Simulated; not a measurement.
**Geometry relaxation, with input and output: C**

C (R-3m, 2 atoms in the cell), computed with DFT PBE, scalar-relativistic, plane waves, PAW, PAW set soft_1, no spin polarisation.

The structure derives from an entry of the Crystallography Open Database. Figures and captions count atoms from 1; the log counts them from 0 in places.

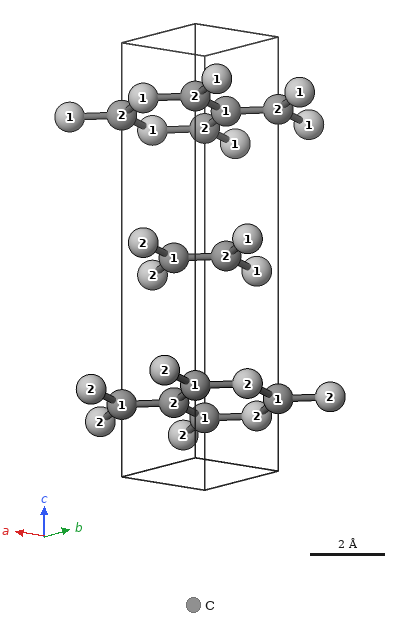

Fig. 1: The structure as given in the input (ball-and-stick view of the cell 3 times as large as that of the calculation, set on its symmetry axes, seen at an oblique angle; neighbours outside the cell are drawn fainter; atoms are numbered from 1 in the order of the input). An atom can appear more than once, as a periodic image.

Summary:

- outcome: converged
- space group (tolerance 0.01 Å): R-3m (166)
- electrons treated: 8
- free energy: −501.8868 eV
- Fermi energy: 4.722 eV
- gap on the k-point mesh: 0.14 eV
- pressure: 0.01 GPa
- final volume: 22.20 Å³
- largest force (length of the vector) at the end: under 0.001 eV/Å
- final cell: a = 4.448 Å, b = 4.448 Å, c = 4.448 Å, α = 32.20°, β = 32.20°, γ = 32.20°
- hardware: 2 threads of Arm Neoverse N1, 98 GiB of memory available, shared host
- wall time: 19 s (CPU time 36 s)
- peak memory: 0.4 GiB

Input:
```yaml
crystal:
  lattice:
    - [1.2332564912, 0.7120209672, 4.2136690982]
    - [-1.2332564912, 0.7120209672, 4.2136690982]
    - [0.0, -1.4240419343, 4.2136690982]
  atoms:
    - { symbol: C, position: [0.1666601572, 0.1666601572, 0.1666601572] }
    - { symbol: C, position: [0.8333398428, 0.8333398428, 0.8333398428] }
basis:
  ecutwfc: 420
kpoints:
  mp_grid: { grid: [18, 18, 18] }
hamiltonian:
  xc: pbe
  pseudopotentials: { kind: paw, paw: { folder: soft_1 } }
scf:
  occupations: { method: gaussian, width: 0.01 }
output:
  forces: true
  stress: true
  eigenvalues: true
  write_density: true
  write_potential: true
  elf: true
  volumetric_format: npy
relax:
  adjacent_minimum: "off"
  f_tol: 0.005
  max_steps: 80
  cell: { stress_tol: 0.05 }
```

Command:
```bash
dft run input.yaml --threads 2 --pin off --max-ram 6144MiB --backend cpu --events-out ev --progress --plain --runs-dir out
```

The program's output:
```
basis.fft_grid_basis auto: the FFT boxes are laid along the combinations [[1, -1, 0], [0, 1, 0], [0, -1, 1]] of the cell's own vectors, 2.467, 4.448 and 2.467 Å long. The dense box has 18×30×18 points. Along the cell's own vectors, as sized, it would have 30×30×30, 2.78 times as many. Of the 12 symmetry operations that the crystal satisfies within crystal.symmetry.tolerance (time reversal apart; of a slab, those that keep its plane) the dense box along the cell's own vectors carries 12, and the one as laid loses 8 of those. basis.fft_grid_basis: typed keeps the cell's own vectors: state it where this run's energies or levels are differenced outside the engine with another run's, or held beside a run that keeps those vectors. Those combinations have planes normal to reciprocal vector 3, as the cell's own vectors have. Each planar average written beside output.write_density, output.write_potential has a row for each plane of the box: 18. The volumetric files lie along those combinations, not along the cell's own vectors: a cube or XSF file states them, and fields.json those of NumPy files.
Engine: dft, aarch64-unknown-linux-gnu
Pseudopotentials: kind: paw
Pseudopotential: C, paw, valence charge 4, recommended cutoff 420 eV (normal), [file]
Functional definition: PBE
  parameter kappa = 0.804
  parameter beta = 0.06672455060314922
  exchange = pbe_x(kappa = kappa, mu = beta*pi^2/3)
  correlation = pbe_c(beta = beta)
Crystal: 2 atoms, lattice volume = 22.200 Å³
Basis set: ecut = 420 eV, 429 PW (Γ), FFT grids on a1−a2, a2, −a2+a3, exchange–correlation on 36×60×36 points (8 copies of the dense FFT grid, shifted against one another)
Bands: 8, of which v1, the nominal top of the filled ones, is band 4 counted from 1 (3 counted from 0)
Symmetry: 12 space group operations
Space group: R-3m (ITA 166), of the structure as read, at distance tolerance 2.8e-5 Å
k-points: 580 of 5832
Non-local potential: C, projectors of the file, l = 0: 2, l = 1: 2, l = 2: 1
PAW form: soft (Blöchl's): semilocal exchange-correlation on the pseudo side does not see the compensation charge
PAW one-centre angular grid: C, 110 points (default); XC on 64 Gauss nodes
Initial density: superposition of atomic densities (chi_scale 0.1, normalization cell)
Initial wavefunctions: pseudopotential atomic-orbital guess
Functional: x = pbe(κ = 0.804, μ = 0.2195149727645171), c = pbe(β = 0.06672455060314922)
SCF iter   1: F=—  HF=-503.019401 eV  |F-HF|=—  |Δ(HF+E_count)|=         —  Δρ=1.14e-1  dr2=2.62e0  ethr=3.10e-3  ⟨swp⟩=5.0  Hψ=33487  notcnv=0
preconditioner: auto → none  [insulator: Δε(μ)=0.091 eV  Ē_g=18.925 eV  σ=0.010 eV  W_gap=1.00  n_scr=2 (ndim 8)  ℏωp=22.3 eV  f_vac=0.121  D(μ)=0.00/eV (n_scr^D=0)  ε∞_Penn≈2.4]
SCF iter   2: F=—  HF=-501.948939 eV  |F-HF|=—  |Δ(HF+E_count)|=    1.07e0  Δρ=4.09e-2  dr2=2.19e-1  ethr=3.10e-3  ⟨swp⟩=2.3  Hψ=13996  notcnv=0
SCF iter   3: F=—  HF=-501.885801 eV  |F-HF|=—  |Δ(HF+E_count)|=   6.31e-2  Δρ=8.15e-3  dr2=4.68e-3  ethr=2.73e-3  ⟨swp⟩=2.7  Hψ=11179  notcnv=0
SCF iter   4: F=—  HF=-501.886737 eV  |F-HF|=—  |Δ(HF+E_count)|=   9.36e-4  Δρ=2.13e-4  dr2=7.02e-6  ethr=5.85e-5  ⟨swp⟩=2.5  Hψ=9340  notcnv=0
SCF iter   5: F=—  HF=-501.886755 eV  |F-HF|=—  |Δ(HF+E_count)|=   1.79e-5  Δρ=8.37e-5  dr2=5.21e-7  ethr=1.25e-9  ⟨swp⟩=11.7  Hψ=37448  notcnv=0
SCF iter   6: F=-501.886755 eV  HF=-501.886755 eV  |F-HF|=2.60e-9  |Δ(HF+E_count)|=   4.72e-7  Δρ=8.77e-6  dr2=8.51e-9  ethr=1.25e-9  ⟨swp⟩=9.4  Hψ=32394  notcnv=0
SCF 1 converged in 6 iterations: F = -501.886755 eV  dr2 = 8.51e-9
  greatest PAW one-centre occupation: 0.673 electrons in one spin orbital (limit 2), on the C atom at site 1 (counted from 0), in its partial waves of l = 0
relax step   1: F+E_penalty+E_count = -501.88675504 eV  Δ(F+E_penalty+E_count) = +0.000e0 eV  max|allowed force component| = 1.274e-4 eV/Å  Δτ_max = 0.0000 Å  P = +0.008 GPa  Ω = 22.200 Å³  (6 SCF iters, dr2 threshold 1.00e-7 eV, accepted)
Initial density: handed on by an earlier stage of this run
Initial wavefunctions: pseudopotential atomic-orbital guess (no wavefunctions were taken with the density)
iter 1 solved again at ethr=8.93e-8 eV; its pass at ethr=3.10e-3 eV (dr2=7.15e-6 eV) is discarded
SCF iter   1: F=—  HF=-501.886740 eV  |F-HF|=—  |Δ(HF+E_count)|=         —  Δρ=8.79e-6  dr2=8.70e-9  ethr=8.93e-8  ⟨swp⟩=3.1  Hψ=47758  notcnv=0
preconditioner: auto → none  [insulator: Δε(μ)=0.144 eV  Ē_g=17.888 eV  σ=0.010 eV  W_gap=1.00  n_scr=2 (ndim 8)  ℏωp=22.3 eV  f_vac=0.229  D(μ)=0.00/eV (n_scr^D=0)  ε∞_Penn≈2.6]
SCF iter   2: F=—  HF=-501.886755 eV  |F-HF|=—  |Δ(HF+E_count)|=   1.54e-5  Δρ=3.77e-6  dr2=1.45e-9  ethr=1.09e-10  ⟨swp⟩=3.0  Hψ=9163  notcnv=0
SCF iter   3: F=—  HF=-501.886755 eV  |F-HF|=—  |Δ(HF+E_count)|=  7.54e-10  Δρ=7.19e-7  dr2=4.66e-11  ethr=1.81e-11  ⟨swp⟩=2.0  Hψ=5689  notcnv=0
SCF iter   4: F=-501.886755 eV  HF=-501.886755 eV  |F-HF|=6.42e-12  |Δ(HF+E_count)|=  1.41e-11  Δρ=8.57e-8  dr2=7.01e-13  ethr=1.00e-12  ⟨swp⟩=5.9  Hψ=17346  notcnv=0
SCF 2 converged in 4 iterations: F = -501.886755 eV  dr2 = 7.01e-13
relax step   2: F+E_penalty+E_count = -501.88675504 eV  Δ(F+E_penalty+E_count) = -1.081e-9 eV  max|allowed force component| = 1.236e-4 eV/Å  Δτ_max = 0.0000 Å  P = +0.009 GPa  Ω = 22.200 Å³  stress off target by 3.93e-2 GPa  SCF on the basis re-selected at this cell (its energy is not comparable with the rows above)  (4 SCF iters)
```

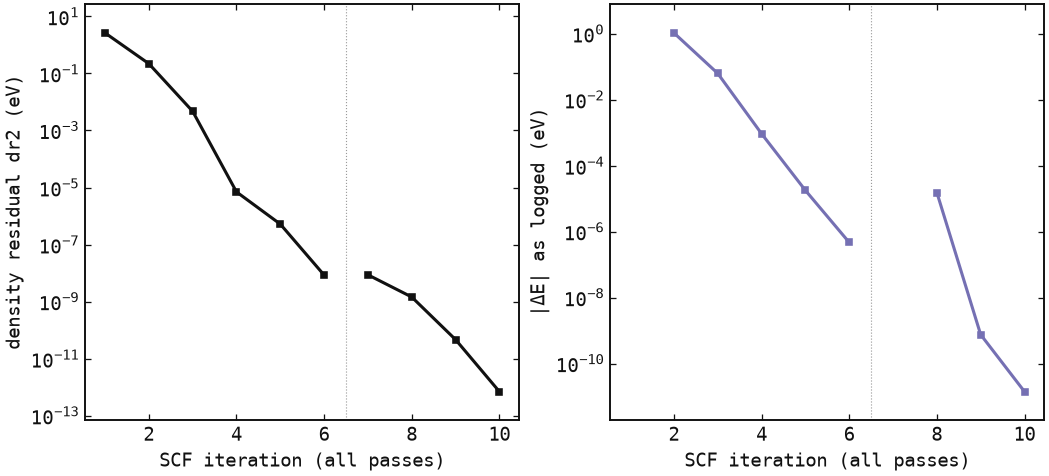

Fig. 2: Convergence of the self-consistent field: density residual dr2 and size of the energy change against the SCF iteration. The dotted lines part the SCF passes of the relaxation: geometry steps, rejected trials and re-solves on a re-selected basis. The passes take 6 and 4 iterations.

```
basis re-selected at this cell: Δ(F+E_penalty+E_count) = -1.081e-9 eV, ΔP = +0.001 GPa vs the last step (what re-selecting the basis moved, of the pressure what is left beyond the Pulay correction that the steps carried, after the strain that the cell walked since its last selection, with what the two solves' SCF thresholds leave and, on support functions, any second-order correction that the steps lacked; it is no measure of the basis error at this ecutwfc). This SCF's stress stands 3.93e-2 GPa from its target on what of the cell is left free (relax.cell.stress_tol is 5.00e-2 GPa) and its largest allowed force component is 1.24e-4 eV/Å (relax.f_tol is 5.00e-3 eV/Å): within both
SCF converged after 4 iterations
Free energy (F): -501.886755 eV
Harris-Foulkes:  -501.886755 eV  (|F-HF|=6.42e-12)
Internal energy: -501.886755 eV  (E = F + TS)
E sigma→0 (E₀):  -501.886755 eV
Fermi energy:    4.721910 eV
--- Per-component energies (eV) ---
  E_band       = -35.393279
  E_kinetic    = 176.852548
  E_local      = -431.813537  (includes V_loc(G=0)·N_el)
  E_nonlocal   = 46.853626
  E_hartree    = 151.968387
  E_xc         = -93.848350
  E_vxc        = -115.552494  (∫ρ·V_xc dr)
  E_paw        = -200.186461  (= ΣΔE_a)
  E_vpaw       = -15.670224  (= ΣTr[D̂ρ^β])
  E_aug_tail   = 0.000033  (compensation charges beyond the density's cutoff)
  E_ewald      = -151.713001
  E_smearing   = -0.000000  (= −TS)
  E_closure    = 0.000000  (closes the sum)
  Σ components = -501.886755   (vs F -501.886755, Δ=0.00e0)
--- Forces (eV/Å), atoms counted from 1 ---
  atom   1  C      0.00000000     0.00000000     0.00012359
  atom   2  C      0.00000000    -0.00000000    -0.00012359
  max |Σ_I F_I| component: 0.00e0 eV/Å
--- Stress (GPa, compression-positive) ---
       -0.006421       0.000000       0.000000
       -0.000000      -0.006421       0.000000
       -0.000000       0.000000       0.039268
  P = ⅓ Tr σ = 0.0088 GPa (0.088 kbar)
--- Band table (eV; the first three rows and the last of 580) ---
  k-point 0: bands = ["-14.8171", "-2.6281", "1.6805", "1.6805", "7.8407", "13.0515", "13.0515", "16.1013"]
  k-point 1: bands = ["-14.7441", "-2.5438", "1.3827", "1.5242", "7.9433", "13.0909", "13.3650", "15.8471"]
  k-point 2: bands = ["-14.5252", "-2.2919", "0.5646", "1.1085", "8.2512", "13.1329", "14.2488", "15.1249"]
  k-point 579: bands = ["-14.7769", "-3.1491", "1.6798", "1.6798", "11.2492", "13.0455", "13.0455", "15.4288"]
--- Relaxed structure (1 steps of the walk, 1 accepted, 1 SCFs on fresh bases) ---
  F+E_penalty+E_count = -501.88675504 eV   max|allowed force component| = 1.236e-4 eV/Å   (the final SCF, on the basis selected at the relaxed cell)
  cell:  # Å, volume = 22.2003 Å³
    - [1.2332564911934991, 0.7120209671870865, 4.213669098197183]
    - [-1.2332564911934991, 0.7120209671870865, 4.213669098197183]
    - [0.0, -1.4240419343241733, 4.213669098205632]
  atoms:
    - { symbol: C, position: [0.1666601572, 0.1666601572, 0.1666601572] }
    - { symbol: C, position: [0.8333398427999998, 0.8333398427999998, 0.8333398428000001] }
```

Trajectory as extended XYZ (Å, eV, eV/Å), 2 frames, from step=1 to step=2:
```
2
Lattice="1.2333 0.7120 4.2137 -1.2333 0.7120 4.2137 0.0000 -1.4240 4.2137" Properties=species:S:1:pos:R:3:forces:R:3 step=1 energy=-501.88675 pressure_GPa=0.01
C     0.0000    0.0000    2.1068    0.0000   0.0000   0.0001
C     0.0000    0.0000   10.5343    0.0000   0.0000  -0.0001
2
Lattice="1.2333 0.7120 4.2137 -1.2333 0.7120 4.2137 0.0000 -1.4240 4.2137" Properties=species:S:1:pos:R:3:forces:R:3 step=2 energy=-501.88675 pressure_GPa=0.01
C     0.0000    0.0000    2.1068    0.0000   0.0000   0.0001
C     0.0000    0.0000   10.5343    0.0000   0.0000  -0.0001
```

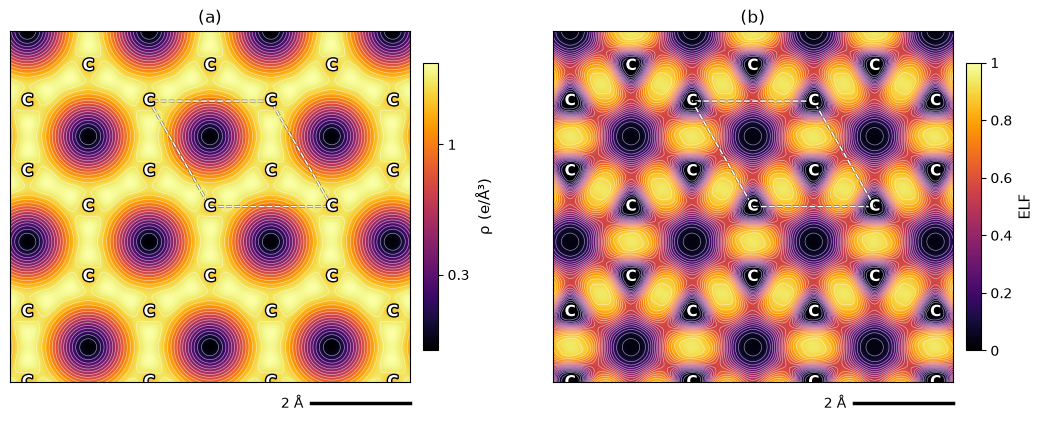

Fig. 3: (a) valence charge density (pseudo); (b) electron localisation function on the (001) plane of the conventional cell. The section cuts through C sites. Away from the nuclei the density in this plane falls to 0.15 e/Å³ at its lowest. In a PAW calculation such maps are meaningful between the atoms, not at the nuclei.

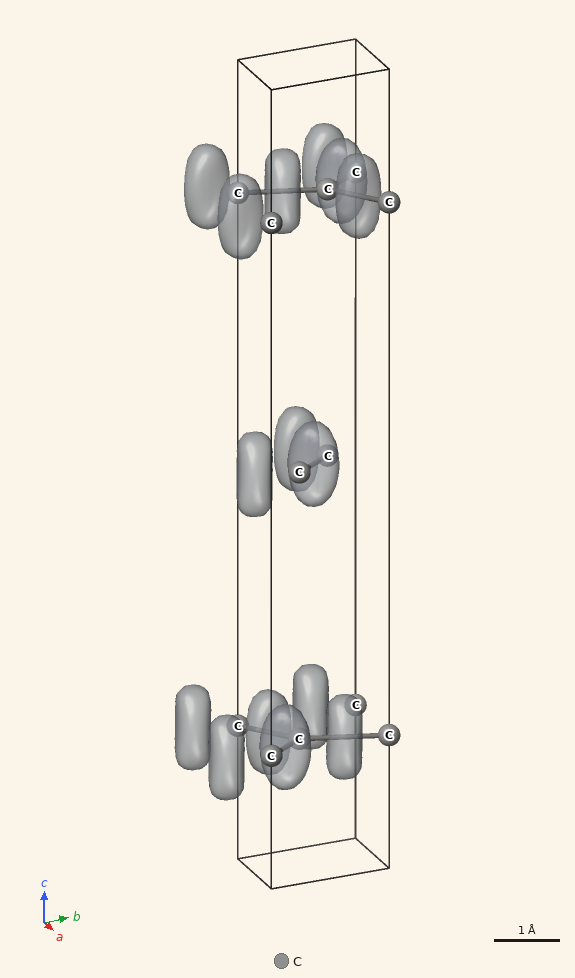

Fig. 4: Isosurface of the electron localisation function at 0.8 (grey), seen slightly off an axis. Only the valence region is drawn (cores and ρ < 0.01 e/Å³ removed). Sticks mark near contacts. The outline is the cell set on symmetry axes.

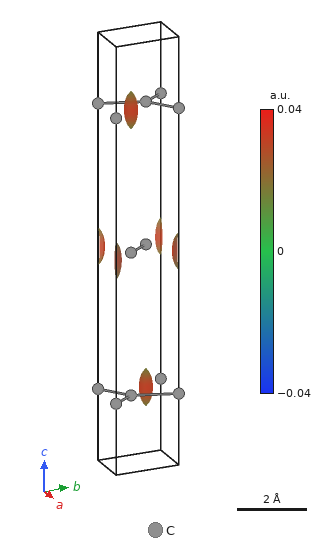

Fig. 5: Non-covalent interaction (NCI) plot: the surface where the reduced density gradient is 0.5, for densities under 0.05 a.u., coloured by sign(λ₂)ρ; seen slightly off an axis. The outline is the cell set on symmetry axes.
